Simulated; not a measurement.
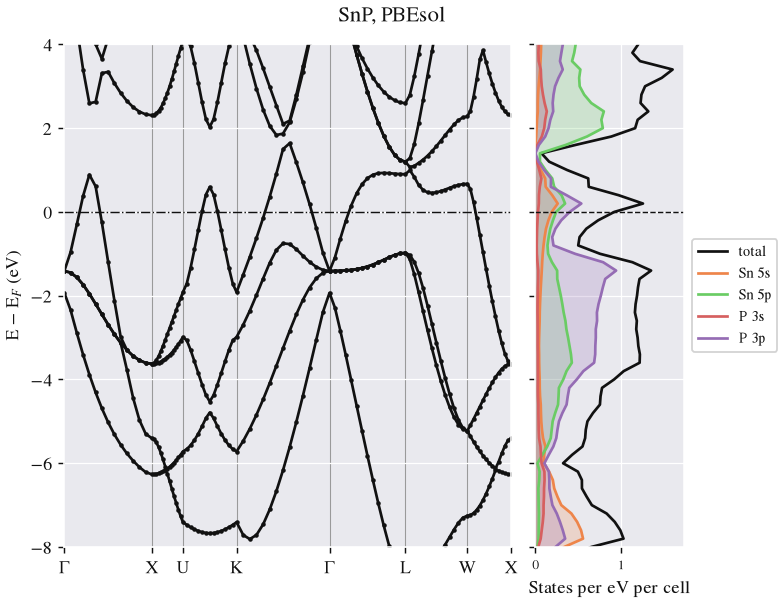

Band structure and density of states. Energies are counted from the Fermi level. The path runs straight from each named point to the next. The partial curves are projected on atomic shells.

> What lattice type does the k path imply?

A face-centred cubic lattice: the path Γ–X–U–K–Γ–L–W–X runs through the special points of its Brillouin zone.

System: SnP, space group Fm-3m, 2 atoms in the cell.

```yaml
crystal:
  lattice:
    - [0.00000, 2.77934, 2.77934]
    - [2.77934, 0.00000, 2.77934]
    - [2.77934, 2.77934, 0.00000]
  atoms:
    - { symbol: Sn, position: [0.50000, 0.50000, 0.50000] }
    - { symbol: P, position: [0.00000, 0.00000, 0.00000] }
```

Method: DFT, PBEsol, all-electron LAPW, scalar-relativistic, no spin polarisation, 10×10×10 k mesh.

> Metal, semiconductor or insulator?

A metal: 1 band crosses the Fermi level along this path.

> What is the density of states at the Fermi level?

The density of states at the Fermi level is about 0.97 per eV and cell (mean within 0.25 eV), or 0.49 per atom.

> On which lines of the path do bands cross the Fermi level?

Bands cross the Fermi level on Γ–X, U–K, K–Γ, Γ–L and W–X, and not on X–U and L–W.

The run behind this (2 atoms in its input) took 13 s on one thread of AMD EPYC 7R43 (Zen 3), with a peak memory of 0.37 GiB. Launch command: `dft run input.yaml --threads 1 --pin off --max-ram 2048MiB --backend cpu --events-out ev --progress --plain --runs-dir out`. The host was shared, so the time is rough. The program was a development build.
